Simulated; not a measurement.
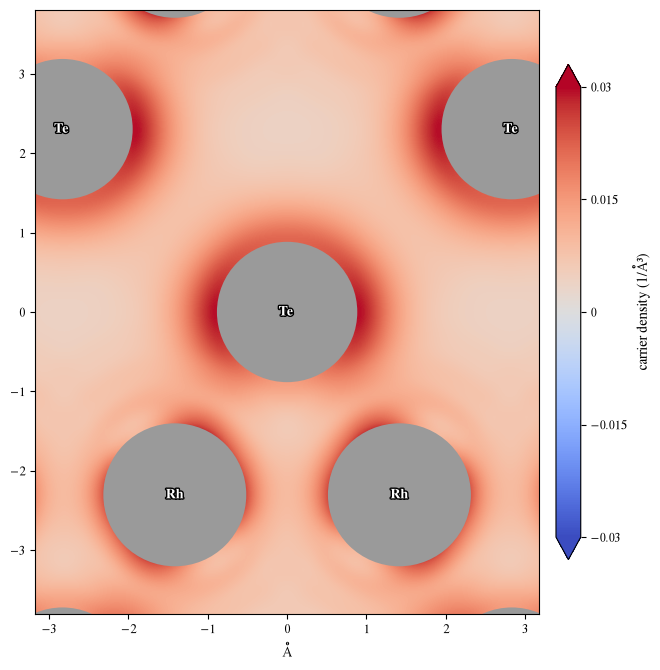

Figure 1: TeRh. Where the hole sits when 0.5 electron is taken from the 4-atom cell of the calculation (uniform compensating background, atoms fixed); the change of density for each carrier, counted positive where the carrier is: a map on the (110) plane of the conventional cell, with grey discs over the atomic cores. Cores are masked to 0.9 Å (Te) and 0.9 Å (Rh).

Space group P6_3/mmc; the calculation finds a residual pressure of about 6 GPa at this fixed cell.

All numbers below come from DFT PBE, scalar-relativistic, plane waves, PAW.

Core electrons are frozen (PAW), so the fields are smoothed inside the atomic spheres.

Where does the doped charge go?

Answer. Summed over atomic cells sized by the Bader volumes, the hole divides as Te about 55 % and Rh about 45 %; these cells fill 55 % (Te) and 45 % (Rh) of the volume, so no element is strongly preferred.
Over the whole cell, outside the cores, it is densest at the edge of the masked core of Te.
The counter-flow of charge adds up to under 0.1 e for each carrier.
These are shares of the net change, screening included; the states that take the carrier can be more concentrated.
This is very heavy doping, far beyond the dilute limit.

Run times: 55 s (hole) and 56 s (base cell), on 1 thread of Arm Neoverse N1, with other jobs on the host.
